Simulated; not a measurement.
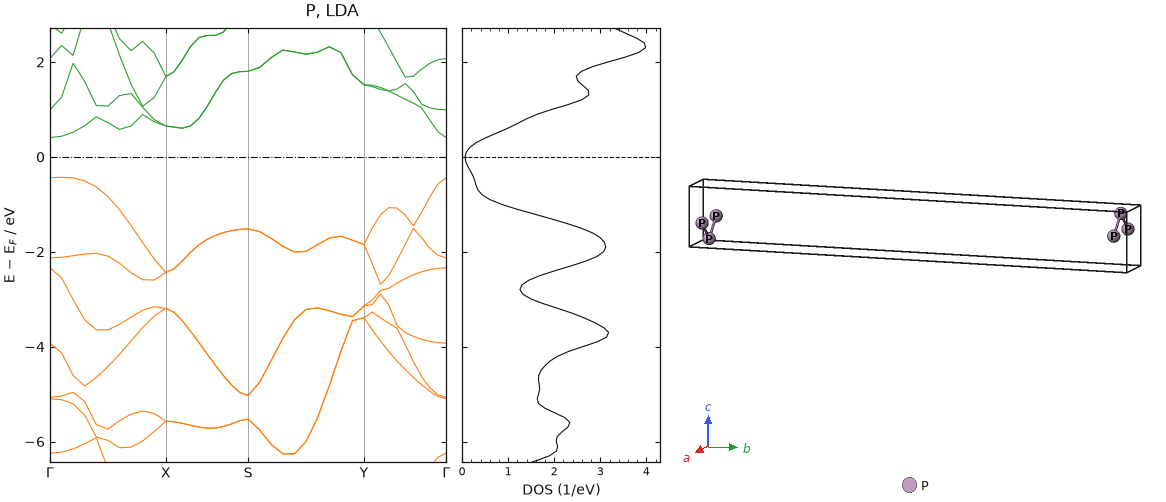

Write a caption that states what the plot shows.

Band structure and density of states of a single layer of P, 4 atoms in the cell, beside the structure. Level of theory: LDA, all-electron LAPW, no spin polarisation, no spin-orbit coupling, 8×1×6 k mesh, Fermi-Dirac smearing of 0.05 eV. Energies are counted from the Fermi level. The DOS curve is built from the levels of the k mesh with Gaussians 0.55 eV wide, which also blur the band edges; ripples of that width can come from the mesh.

The bands leave a gap. The gap along this path is 0.84 eV, from the valence-band top between Γ and X to the conduction-band bottom at Γ; the smallest direct gap, at Γ, is only slightly larger at 0.85 eV. At Γ the top valence band lies only 0.01 eV lower. The top valence band spans 2.0 eV and the lowest conduction band 1.9 eV. The direct gaps are 3.37 eV at Y, 0.85 eV at Γ and 3.09 eV at X.

LDA, GGA and most meta-GGA functionals understate gaps. In reduced coordinates of the cell that was run, X is (−0.5, 0, 0), S is (−0.5, 0, −0.5) and Y is (0, 0, −0.5).

A run of the LDA band structure behind this (4 atoms in its input) took 78 s of wall time on 2 threads of Arm Neoverse V1, with a peak memory of 0.83 GiB. The command was `dft run input.yaml --threads 2 --pin off --max-ram 8192MiB --backend cpu --events-out ev --progress --plain --runs-dir out`. The host was shared, so the time is rough. The program was a development build.
